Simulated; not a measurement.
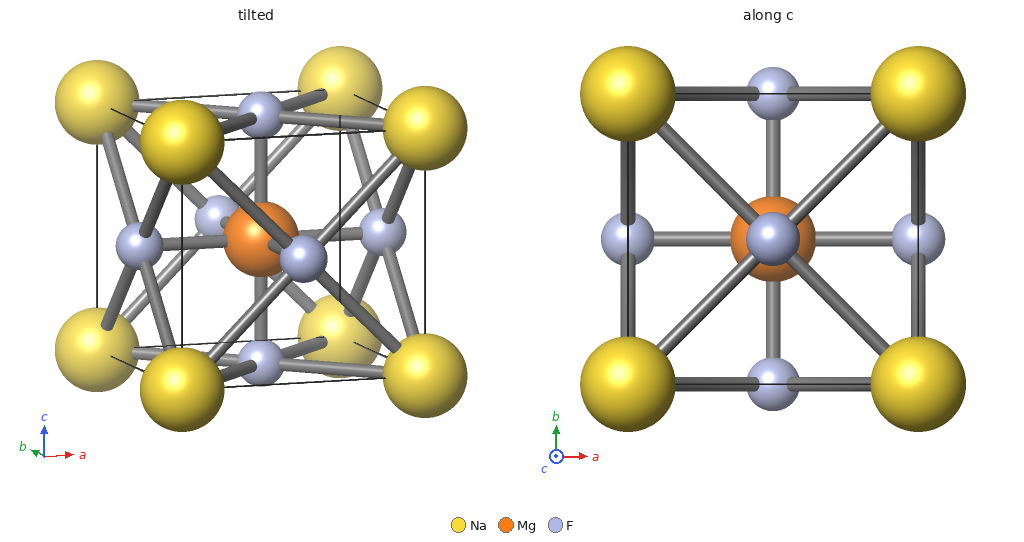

The structure above is drawn in ball-and-stick style and viewed slightly off an axis and along the c axis. Lines trace the edges of the conventional unit cell.

NaMgF3, space group P4/mmm (No. 123), a = 3.958 Å, b = 3.958 Å, c = 3.857 Å, α = 90.00°, β = 90.00°, γ = 90.00°. Provenance: a structure listed in the Materials Project. The cell was then strained or its atoms displaced on purpose. A calculation with the program used it as input.

This one geometry was computed with an electronic-structure code (DFT, plane waves, PAW) at three levels of theory: PBE, r2SCAN and HSE06. It was relaxed with r2SCAN and then strained.

### Which level gives the highest pressure at this volume, and what does that say about its equilibrium volume?

Highest: PBE (1.8 GPa), which points to the largest equilibrium volume. Lowest, with the smallest volume: r2SCAN (-2.0 GPa). Levels within 0.5 GPa of each other can't be told apart.

### How does the band gap change with the level of theory?

PBE: a gap of 6.02 eV, indirect; r2SCAN: a gap of 6.92 eV, indirect; HSE06: a gap of 8.20 eV, indirect.

### Collect the results in a table.

| level | cutoff (eV) | k-mesh of the run's cell | gap (eV) | pressure (GPa) |
| --- | --- | --- | --- | --- |
| PBE | 420 | 6×6×6 | 6.02 | 1.8 |
| r2SCAN | 500 | 6×6×6 | 6.92 | -2.0 |
| HSE06 | 420 | 4×4×4 | 8.20 | -0.9 |

Gaps are taken on the k-mesh, the band path or extra points of each run.

Wall-clock times with 5 atoms in the input: PBE single point, 1.2 s; r2SCAN single point, 2.9 s; HSE06 single point, 16 s. They ran on 4 threads of Arm Neoverse V1. Launch command: `dft run input.yaml --threads 4 --pin off --max-ram 4608MiB --backend cpu --events-out ev --progress --plain --runs-dir out`. The times give a sense of scale, and aren't a controlled comparison. The hosts were shared, and the program was a development build.
